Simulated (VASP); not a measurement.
Geometry relaxation, with input and output: ZnS

System: ZnS (F-43m, 2 atoms in the cell).
Method: Kohn-Sham DFT of a periodic cell, LDA, VASP PAW LDA potentials, recommended, no spin polarisation (VASP 6.6.1).

The structure derives from an entry of the Crystallography Open Database.

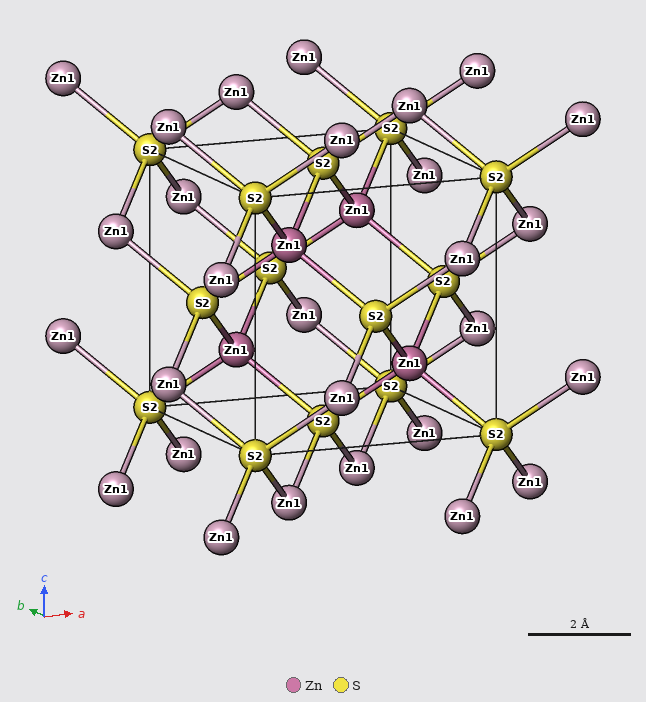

Figure 1. The input geometry (ball-and-stick view of the cell 4 times as large as that of the calculation, set on its symmetry axes, seen at an oblique angle; neighbours outside the cell are drawn fainter; atoms are numbered from 1 in the order of the input).

**INCAR**
```
PREC = Accurate
ENCUT = 600
EDIFF = 1E-7
ISMEAR = 0
SIGMA = 0.03
LREAL = False
LASPH = True
NELM = 80
ALGO = Fast
ISIF = 2
LWAVE = False
LCHARG = False
IBRION = 2
NSW = 40
EDIFFG = -0.01
```

**KPOINTS**
```
Automatic mesh
0
Gamma
  10 10 10
```

**POSCAR**
```
ZnS                                     
1.0
    0.0000000000      2.5969623290      2.5969623290
    2.5969623290      0.0000000000      2.5969623290
    2.5969623290      2.5969623290      0.0000000000
  Zn              S             
     1     1
Direct
     0.2500000000000000    0.2500000000000000    0.2500000000000000
     0.0000000000000000    0.0000000000000000    0.0000000000000000
```

Command:
```bash
cat potpaw_LDA.64/Zn/POTCAR potpaw_LDA.64/S/POTCAR > POTCAR
mpirun -np 1 vasp_std > vasp.out
```

**OSZICAR**
```
N       E                     dE             d eps       ncg     rms          rms(c)
DAV:   1     0.878828649797E+02    0.87883E+02   -0.97820E+03  1222   0.189E+03
DAV:   2    -0.258613072870E+01   -0.90469E+02   -0.85972E+02  1312   0.307E+02
DAV:   3    -0.855036993771E+01   -0.59642E+01   -0.59291E+01  1547   0.759E+01
DAV:   4    -0.862466455916E+01   -0.74295E-01   -0.74262E-01  1387   0.893E+00
DAV:   5    -0.862564756886E+01   -0.98301E-03   -0.98298E-03  1472   0.102E+00    0.861E+00
RMM:   6    -0.821234677063E+01    0.41330E+00   -0.10884E+00  1222   0.121E+01    0.666E+00
RMM:   7    -0.817174609615E+01    0.40601E-01   -0.28553E-01  1222   0.626E+00    0.286E+00
RMM:   8    -0.816957826346E+01    0.21678E-02   -0.72585E-02  1222   0.252E+00    0.116E+00
RMM:   9    -0.816730695820E+01    0.22713E-02   -0.18252E-02  1222   0.184E+00    0.290E-01
RMM:  10    -0.816731698218E+01   -0.10024E-04   -0.50314E-03  1222   0.856E-01    0.105E-01
RMM:  11    -0.816747513887E+01   -0.15816E-03   -0.17347E-03  1338   0.391E-01    0.165E-01
RMM:  12    -0.816747710820E+01   -0.19693E-05   -0.26631E-04  1253   0.150E-01    0.444E-02
RMM:  13    -0.816748023494E+01   -0.31267E-05   -0.35160E-05  1245   0.587E-02    0.446E-02
RMM:  14    -0.816748052285E+01   -0.28791E-06   -0.97074E-06  1272   0.284E-02    0.262E-02
RMM:  15    -0.816747981686E+01    0.70599E-06   -0.36180E-06  1222   0.221E-02    0.771E-03
RMM:  16    -0.816747974643E+01    0.70424E-07   -0.11048E-06  1139   0.980E-03    0.607E-03
RMM:  17    -0.816747977154E+01   -0.25105E-07   -0.17810E-07   849   0.427E-03
   1 F= -.81674798E+01 E0= -.81674798E+01  d E =-.816748E+01
```

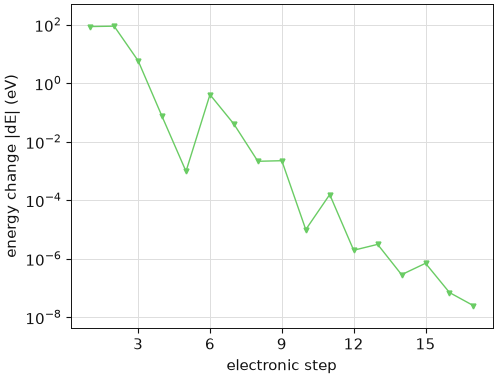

Figure 2. Convergence of the self-consistent field: energy change |dE| against the electronic step. It takes 17 electronic steps. The density is held fixed in the first few steps, and dE rises again when its update begins.

**Parts of OUTCAR**
```
PREC = Accurate
   ENCUT = 600
   EDIFF = 1E-7
   ISMEAR = 0
   LREAL = False
   LASPH = True
   NELM = 80
   ISIF = 2
   IBRION = 2
   NSW = 40
   EDIFFG = -0.01

 ion  position               nearest neighbor table
   1  0.250  0.250  0.250-   2 2.25   2 2.25   2 2.25   2 2.25
   2  0.000  0.000  0.000-   1 2.25   1 2.25   1 2.25   1 2.25

  LATTYP: Found a face centered cubic cell.
 ALAT       =     5.1939246580

  Lattice vectors:

 A1 = (   0.0000000000,   2.5969623290,   2.5969623290)
 A2 = (   2.5969623290,   0.0000000000,   2.5969623290)
 A3 = (   2.5969623290,   2.5969623290,   0.0000000000)

Analysis of symmetry for initial positions (statically):
=====================================================================
 Subroutine PRICEL returns:
 Original cell was already a primitive cell.

 Routine SETGRP: Setting up the symmetry group for a
 face centered cubic supercell.

 Subroutine GETGRP returns: Found 24 space group operations
 (whereof 24 operations were pure point group operations)
 out of a pool of 48 trial point group operations.

The static configuration has the point symmetry T_d .

Analysis of symmetry for dynamics (positions and initial velocities):
=====================================================================
 Subroutine PRICEL returns:
 Original cell was already a primitive cell.

 Routine SETGRP: Setting up the symmetry group for a
 face centered cubic supercell.

 Subroutine GETGRP returns: Found 24 space group operations
 (whereof 24 operations were pure point group operations)
 out of a pool of 48 trial point group operations.

The dynamic configuration has the point symmetry T_d .

 Subroutine INISYM returns: Found 24 space group operations
 (whereof 24 operations are pure point group operations),
 and found     1 'primitive' translations

----------------------------------------------------------------------------------------

                                     Primitive cell

  volume of cell :      35.0289

  direct lattice vectors                    reciprocal lattice vectors
     0.000000000  2.596962329  2.596962329    -0.192532635  0.192532635  0.192532635
     2.596962329  0.000000000  2.596962329     0.192532635 -0.192532635  0.192532635
     2.596962329  2.596962329  0.000000000     0.192532635  0.192532635 -0.192532635

  length of vectors
     3.672659347  3.672659347  3.672659347     0.333476306  0.333476306  0.333476306

  position of ions in fractional coordinates (direct lattice)
     0.250000000  0.250000000  0.250000000
     0.000000000  0.000000000  0.000000000

  ion indices of the primitive-cell ions
   primitive index   ion index
                 1           1
                 2           2

----------------------------------------------------------------------------------------

 KPOINTS: Automatic mesh

Automatic generation of k-mesh.
 Grid dimensions read from file:
 generate k-points for:   10   10   10

 Generating k-lattice:

  Cartesian coordinates                     Fractional coordinates (reciprocal lattice)
    -0.019253263  0.019253263  0.019253263     0.100000000  0.000000000  0.000000000
     0.019253263 -0.019253263  0.019253263     0.000000000  0.100000000  0.000000000
     0.019253263  0.019253263 -0.019253263     0.000000000  0.000000000  0.100000000

  Length of vectors
     0.033347631  0.033347631  0.033347631

  Shift w.r.t. Gamma in fractional coordinates (k-lattice)
     0.000000000  0.000000000  0.000000000

 Subroutine IBZKPT returns following result:
 ===========================================

 Found     47 irreducible k-points:

 Following reciprocal coordinates:
            Coordinates               Weight
  0.000000  0.000000  0.000000      1.000000
  0.100000  0.000000  0.000000      8.000000
  0.200000  0.000000  0.000000      8.000000
  0.300000  0.000000  0.000000      8.000000
  0.400000  0.000000  0.000000      8.000000
  0.500000  0.000000  0.000000      4.000000
  0.100000  0.100000  0.000000      6.000000
  0.200000  0.100000  0.000000     24.000000
  0.300000  0.100000  0.000000     24.000000
  0.400000  0.100000  0.000000     24.000000
  0.500000  0.100000  0.000000     24.000000
 -0.400000  0.100000  0.000000     24.000000
 -0.300000  0.100000  0.000000     24.000000
 -0.200000  0.100000  0.000000     24.000000
 -0.100000  0.100000  0.000000     12.000000
  0.200000  0.200000  0.000000      6.000000
  0.300000  0.200000  0.000000     24.000000
  0.400000  0.200000  0.000000     24.000000
  0.500000  0.200000  0.000000     24.000000
 -0.400000  0.200000  0.000000     24.000000
 -0.300000  0.200000  0.000000     24.000000
 -0.200000  0.200000  0.000000     12.000000
  0.300000  0.300000  0.000000      6.000000
  0.400000  0.300000  0.000000     24.000000
 [... further k-points ...]
   k-points           NKPTS =     47   k-points in BZ     NKDIM =     47   number of bands    NBANDS=     13
   number of dos      NEDOS =    301   number of ions     NIONS =      2
   total plane-waves  NPLWV =  27000
   dimension x,y,z NGX =    30 NGY =   30 NGZ =   30
   dimension x,y,z NGXF=    60 NGYF=   60 NGZF=   60
   ions per type =               1   1
   NGX,Y,Z   is equivalent  to a cutoff of  13.58, 13.58, 13.58 a.u.
   NGXF,Y,Z  is equivalent  to a cutoff of  27.16, 27.16, 27.16 a.u.
 SYSTEM =  unknown system
   PREC   = accura    normal or accurate (medium, high low for compatibility)
   ISTART =      0    job   : 0-new  1-cont  2-samecut
   ICHARG =      2    charge: 1-file 2-atom 10-const
   ISPIN  =      1    spin polarized calculation?
   LNONCOLLINEAR =      F non collinear calculations
   LSORBIT =      F    spin-orbit coupling
   LASPH  =      T    aspherical Exc in radial PAW
   ENCUT  =  600.0 eV  44.10 Ry    6.64 a.u.   7.34  7.34  7.34*2*pi/ulx,y,z
   NELM   =     80;   NELMIN=  2; NELMDL= -5     # of ELM steps
   EDIFF  = 0.1E-06   stopping-criterion for ELM
   LREAL  =      F    real-space projection
   EDIFFG = -.1E-01   stopping-criterion for IOM
   NSW    =     40    number of steps for IOM
   IBRION =      2    ionic relax: 0-MD 1-quasi-New 2-CG
   NFREE  =      1    steps in history (QN), initial steepest desc. (CG)
   ISIF   =      2    stress and relaxation
   ISYM   =      2    0-nonsym 1-usesym 2-fastsym
   POTIM  = 0.5000    time-step for ionic-motion
   TEBEG  =    0.0;   TEEND  =   0.0 temperature during run
   PSTRESS=    0.0 pullay stress
   NELECT =      18.0000    total number of electrons
   NUPDOWN=      -1.0000    fix difference up-down
   EMIN   =  10.00;   EMAX   =-10.00  energy-range for DOS
   EFERMI =   0.00;   METHOD = LEGACY
   ISMEAR =     0;   SIGMA  =   0.03  broadening in eV -4-tet -1-fermi 0-gaus
   EFERMI_NEDOS =   21; number of points for ismear=-14 and -15
   IALGO  =     68    algorithm
   IMIX   =      4    mixing-type and parameters
     AMIX     =   0.40;   BMIX     =  1.00
     AMIX_MAG =   1.60;   BMIX_MAG =  1.00
  volume/ion in A,a.u.               =      17.51       118.19
  Fermi-wavevector in a.u.,A,eV,Ry     =   1.311264  2.477929 23.394025  1.719412
  Thomas-Fermi vector in A             =   2.441737
   LORBIT       =      0    0 simple, 1 ext, 2 COOP (PROOUT), +10 PAW based schemes
   GGA     = CA    functional components
   LHFCALC =     F    Hartree Fock is set to
   AEXX    =    0.0000 exact exchange contribution
   IVDW    =     0    specifies the selected vdW correction
   LEPSILON=     F    determine dielectric tensor
   LRPA    =     F    only Hartree local field effects (RPA)
 conjugate gradient relaxation of ions
 non-spin polarized calculation
 RMM-DIIS sequential band-by-band and
 Gauss-broadening in eV      SIGMA  =   0.03
  energy-cutoff  :      600.00
  volume of cell :       35.03
 maximum number of plane-waves:      1211
 NGX is ok and might be reduce to    30
   NGX = 15   NGY = 15   NGZ = 15

 number of electron      18.0000004 magnetization

 Free energy of the ion-electron system (eV)
  ---------------------------------------------------
  ext. energy  EPLUGINS =         0.00000000
  ---------------------------------------------------
  free energy    TOTEN  =        -8.16747977 eV

  energy without entropy =       -8.16747977  energy(sigma->0) =       -8.16747977

 E-fermi :   3.3212     XC(G=0): -10.5934     alpha+bet : -9.1282

 val. band max:        3.1311434625   @ k =   0.0000   0.0000   0.0000
 cond. band min:       5.5660239504   @ k =   0.0000   0.0000   0.0000
 fundamental gap:      2.4348804879
 Fermi energy:         3.3212046281

 k-point     1 :       0.0000    0.0000    0.0000
  band No.  band energies     occupation
      1     -10.8838      2.00000
      2      -3.9228      2.00000
      3      -3.9228      2.00000
      4      -3.9228      2.00000
      5      -3.2946      2.00000
      6      -3.2946      2.00000
      7       3.1311      2.00000
      8       3.1311      2.00000
      9       3.1311      2.00000
     10       5.5660      0.00000
     11       9.2785      0.00000
     12       9.2785      0.00000
     13       9.2785      0.00000

 k-point     2 :       0.1000    0.0000    0.0000
  band No.  band energies     occupation
      1     -10.7899      2.00000
      2      -3.9298      2.00000
      3      -3.9055      2.00000
      4      -3.9055      2.00000
      5      -3.2965      2.00000
      6      -3.2965      2.00000
      7       2.2547      2.00000
      8       3.0081      2.00000
      9       3.0081      2.00000
     10       6.1835      0.00000
     11       9.2407      0.00000
     12       9.4805      0.00000
     13       9.4805      0.00000

 k-point     3 :       0.2000    0.0000    0.0000
  band No.  band energies     occupation
      1     -10.5286      2.00000
      2      -3.9295      2.00000
      3      -3.8630      2.00000
      4      -3.8630      2.00000
      5      -3.2971      2.00000
      6      -3.2971      2.00000
      7       0.7150      2.00000
      8       2.7144      2.00000
      9       2.7144      2.00000
     10       6.7311      0.00000
     11       9.6797      0.00000
     12       9.8716      0.00000
     13       9.8716      0.00000

 k-point     4 :       0.3000    0.0000    0.0000
  band No.  band energies     occupation
      1     -10.1671      2.00000
      2      -3.8594      2.00000
      3      -3.8181      2.00000
      4      -3.8181      2.00000
      5      -3.2861      2.00000
      6      -3.2861      2.00000
      7      -0.8192      2.00000
      8       2.3924      2.00000
      9       2.3924      2.00000
     10       6.6929      0.00000
     11      10.0167      0.00000
     12      10.0167      0.00000
     13      10.8110      0.00000

 k-point     5 :       0.4000    0.0000    0.0000
  band No.  band energies     occupation
      1      -9.8334      2.00000
      2      -3.7903      2.00000
      3      -3.7903      2.00000
      4      -3.6177      2.00000
      5      -3.2652      2.00000
      6      -3.2652      2.00000
      7      -2.1190      2.00000
      8       2.1544      2.00000
      9       2.1544      2.00000
     10       6.5373      0.00000
     11       9.9081      0.00000
     12       9.9081      0.00000
     13      11.8354      0.00000

 [... the levels of 18 k-points are left out ...]

 k-point    24 :       0.4000    0.3000    0.0000
  band No.  band energies     occupation
      1      -9.6619      2.00000
      2      -4.0233      2.00000
      3      -3.6157      2.00000
      4      -3.6098      2.00000
      5      -3.2797      2.00000
      6      -3.2173      2.00000
      7      -1.0326      2.00000
      8       0.7005      2.00000
      9       0.9556      2.00000
     10       6.7910      0.00000
     11       7.7761      0.00000
     12      12.1511      0.00000
     13      13.0783      0.00000

 [... further k-points ...]

------------------------ aborting loop because EDIFF is reached ----------------------------------------

  FORCE on cell =-STRESS in cart. coord.  units (eV):
  Direction    XX          YY          ZZ          XY          YZ          ZX
  --------------------------------------------------------------------------------------
  -------------------------------------------------------------------------------------
  Total        1.3616478      1.3616478      1.3616478      0.0000000     -0.0000000      0.0000000
  in kB       62.2799731     62.2799731     62.2799731      0.0000000     -0.0000000      0.0000000
  external PRESSURE =      62.2799731 kB  Pullay stress =       0.0000000 kB

 VOLUME and BASIS-vectors are now :
 -----------------------------------------------------------------------------
  energy-cutoff  :      600.00
  volume of cell :       35.03
      direct lattice vectors                 reciprocal lattice vectors
     0.000000000  2.596962329  2.596962329    -0.192532635  0.192532635  0.192532635
     2.596962329  0.000000000  2.596962329     0.192532635 -0.192532635  0.192532635
     2.596962329  2.596962329  0.000000000     0.192532635  0.192532635 -0.192532635

 POSITION                                       TOTAL-FORCE (eV/Angst)
 -----------------------------------------------------------------------------------
      1.29848      1.29848      1.29848        -0.000000     -0.000000      0.000000
      0.00000      0.00000      0.00000         0.000000      0.000000     -0.000000
 -----------------------------------------------------------------------------------
    total drift:                                0.000001      0.000001      0.000001

  FREE ENERGIE OF THE ION-ELECTRON SYSTEM (eV)
  ---------------------------------------------------
  free  energy   TOTEN  =        -8.1674797715 eV

  energy  without entropy=       -8.1674797715  energy(sigma->0) =       -8.16747977

 reached required accuracy - stopping structural energy minimisation
```

**CONTCAR**
```
ZnS
   1.00000000000000
     0.0000000000000000    2.5969623290000001    2.5969623290000001
     2.5969623290000001    0.0000000000000000    2.5969623290000001
     2.5969623290000001    2.5969623290000001    0.0000000000000000
  Zn              S
     1     1
Direct
     0.2500000000000000    0.2500000000000000    0.2500000000000000
     0.0000000000000000    0.0000000000000000    0.0000000000000000

  0.00000000E+00  0.00000000E+00  0.00000000E+00
  0.00000000E+00  0.00000000E+00  0.00000000E+00
```

**Key numbers**

| quantity | value |
| --- | --- |
| outcome | converged |
| space group (tolerance 0.01 Å) | F-43m (216) |
| electrons treated | 18 |
| free energy | −8.1675 eV |
| Fermi energy | 3.321 eV |
| gap on the k-point mesh | 2.43 eV |
| pressure | 6.23 GPa |
| final volume | 35.03 Å³ |
| largest force (length of the vector) | under 0.001 eV/Å |
| hardware | 1 thread of Intel Xeon (Granite Rapids), 96 GiB of memory available, shared host |
| wall time | 20 s |
| peak memory | 0.16 GiB |

**Remarks**

The cell is under a pressure of 6.2 GPa at this level, so it is not at its volume of zero pressure.
